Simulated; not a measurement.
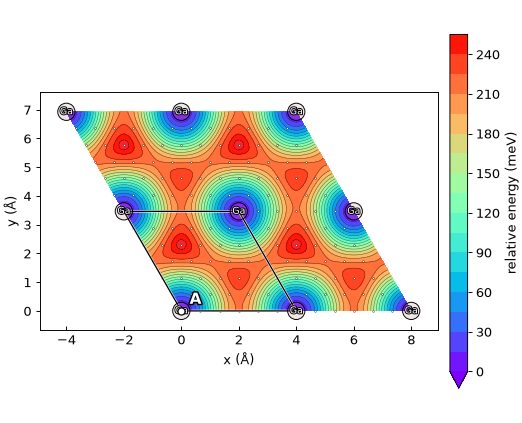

Cu on a GaAs(001) slab cut from the P6_3mc phase, its upper half relaxed before the scan (8 atoms of substrate and one adsorbate in a 1 × 1 cell). 
- Cu is moved over the surface cell at a fixed height above a rigid substrate; the origin of the map has the adsorbate above Ga8; the height is held at 3.40 Å.
- Places are given modulo a cell vector. The map is drawn in real space over the plane of the surface.
- The grid has 6 × 6 points; 10 points were computed and 26 follow by symmetry.
- All energies are given in meV relative to the lowest grid point.
- With one adsorbate in each 1 × 1 cell, its nearest image is 4.0 Å away, so neighbouring adsorbates interact. At a fixed height the lowest place need not be the adsorption site.
- Method: DFT PBE+D3(BJ), scalar-relativistic, plane waves, PAW. Settings: cutoff 420 eV, k-mesh 9×9×1, gaussian smearing 0.05 eV, spin-polarised.

The picture shows filled contours, dots at the grid points, labelled circles for the atoms of the top layer and small ones for the second layer, the outline of one cell of the 2 × 2 shown, the point A. Between grid points the surface is interpolated.

Question: What is the easiest way out of the well at A, and how high is the barrier?

Answer: The easiest path leads from the well at the top site over a surface Ga atom, (0/6, 0/6) of the cell vectors to its copy one period on. Its highest point lies about 210 meV above the bottom of the first well on the interpolated surface, at about (0.52, 0.03) of the cell vectors. This is the barrier on the constrained surface; relaxing the other coordinates would change it.

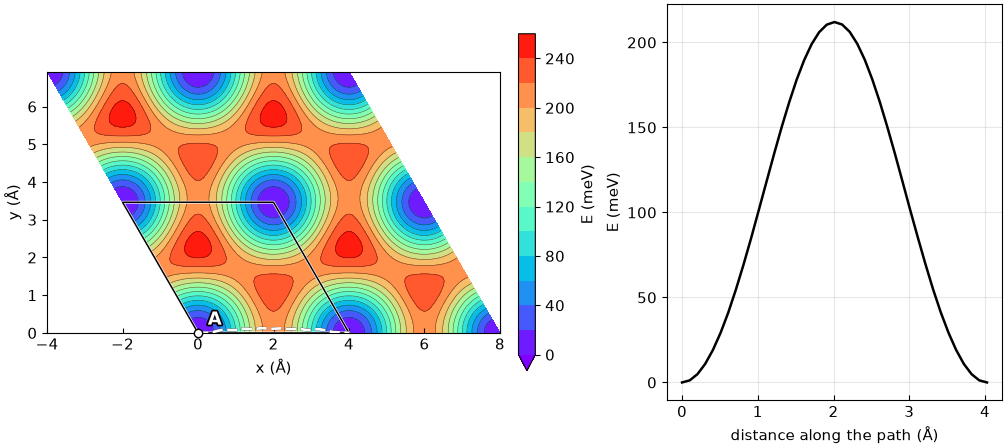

In the figure: filled contours, a line along the lowest path, the outline of one cell of the 2 × 2 shown, the energy along the path at the right. Between grid points the surface is interpolated.

PAW datasets: the set soft_1.

Cost: the run behind this (9 atoms in its input) took 22 min of wall time on 4 threads of Arm Neoverse V1. The command was `dft run input.yaml --threads 4 --pin off --max-ram 12288MiB --backend cpu --events-out ev --progress --plain --runs-dir out`. The host was shared with other jobs. The program was a development build.
